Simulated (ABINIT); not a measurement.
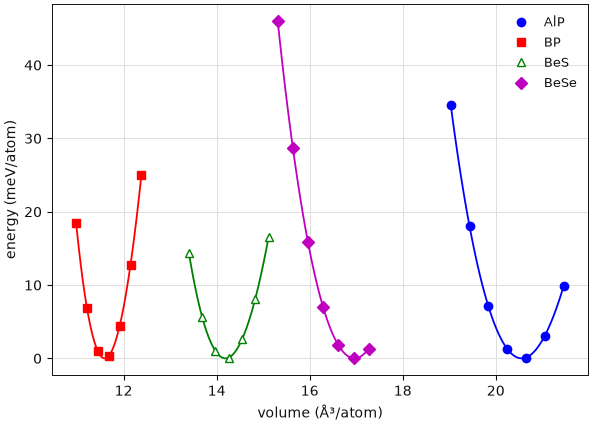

The picture above shows the energy against volume, with one curve for each compound, for AlP, BP, BeS and BeSe (all in space group F-43m (No. 216)).

How it was computed, with ABINIT 10.8.3: plane-wave DFT, no spin polarisation; energies at scaled volumes of the given cell, shape and fractions fixed, counted from the fit's minimum, third-order Birch-Murnaghan fit. Level: PBE with D3.

occupations Fermi–Dirac; smearing width 0.05 eV; potentials JTH PAW PBE v2.0.

Settings that differ: AlP: wave cutoff 544 eV, k mesh 8×8×8; BP: wave cutoff 544 eV, k mesh 10×10×10; BeS: wave cutoff 544 eV, k mesh 9×9×9; BeSe: wave cutoff 517 eV, k mesh 9×9×9.

### Order the curves by fitted equilibrium volume, smallest first.

BP 11.594, BeS 14.190, BeSe 16.963, AlP 20.557 Å³/atom.

### Order the curves by fitted bulk modulus, smallest first.

BeSe 78.4, AlP 85.9, BeS 96.7, BP 166.6 GPa.

Limits of the calculation: pressures at fixed basis lie under the slope of the energies.

Time and hardware: 4 timed runs behind this (PBE+D3 equation of state; inputs of 2 atoms) took 45 to 83 s of wall time each, on one thread of various Arm Neoverse and Intel Xeon processors. The hosts were shared, so the times are rough.
